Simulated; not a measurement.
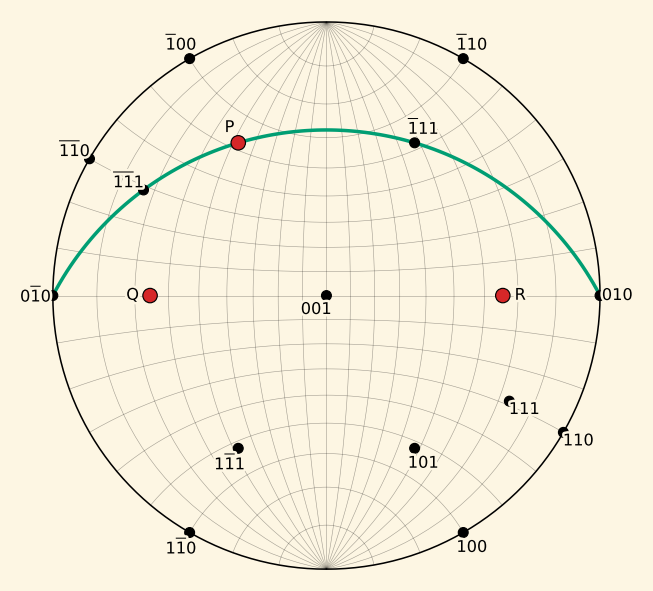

For Ag₂F, a calculation's input that goes back to an entry of the Crystallography Open Database (an earlier step may have relaxed or displaced it): stereographic projection of plane normals (upper hemisphere) centred on (0 0 1). The drawing is computed from the coordinates (standard cell, symmetry found to 0.002 Å).

a = 2.977 Å, b = 2.977 Å, c = 5.688 Å, α = 90.00°, β = 90.00°, γ = 120.00°.

Index the poles marked P, Q, R.

Answer. P is (−1 0 1), in four indices (−1 0 1 1), 65.6° from the centre; Q is (0 −1 1), in four indices (0 −1 1 1), 65.6° from the centre; R is (0 1 1), in four indices (0 1 −1 1), 65.6° from the centre.

Which zone does the coloured great circle trace?

Answer. The zone [1 0 1]: its poles satisfy h + l = 0.

What is the angle between the normals of (0 0 1) and (1 0 1), and what are their d_hkl = 1/|g|?

Answer. 65.6°; d = 5.688 Å and 2.348 Å.

The PBE+D3(BJ) single point behind this (3 atoms in its input) took 20 s of wall time on one thread (processor not recorded). The command was `dft run input.yaml --threads 1 --pin off --max-ram 1228MiB --backend cpu --events-out ev --progress --plain --runs-dir out`. The program was a development build.
